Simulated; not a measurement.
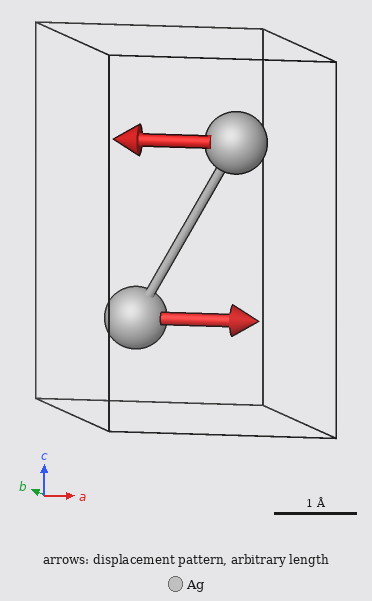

One vibrational mode of a crystal of Ag relaxed at 3 GPa at the zone centre. The red arrows are the displacements of the atoms (eigenvector over the root of the mass), of arbitrary overall length and sign. Style: ball-and-stick. Shown: the cell of the calculation, slightly off an axis.

Theory: DFT PBEsol, scalar-relativistic, plane waves, PAW. Set-up: plane-wave cutoff 420 eV; k-point mesh 18 × 18 × 10; occupations fermi dirac; smearing width 0.15 eV; target pressure 3 GPa; no spin polarisation.

The frequencies depend somewhat on the k-mesh and the smearing.

What mode is this, and where does it lie in the spectrum?

This is the E₂g mode (doubly degenerate; one member of the set is drawn) at 75 cm⁻¹, the lowest optical level, Raman-active by symmetry. All motion is along a; atoms of one kind move against one another, with no net shift of their sublattice.

Cost: the PBEsol phonon run behind this took 58 s (wall time) on one thread of Intel Xeon 6975P-C (Granite Rapids), with a peak memory of 1.3 GiB. The host was shared, and the program was a development build.
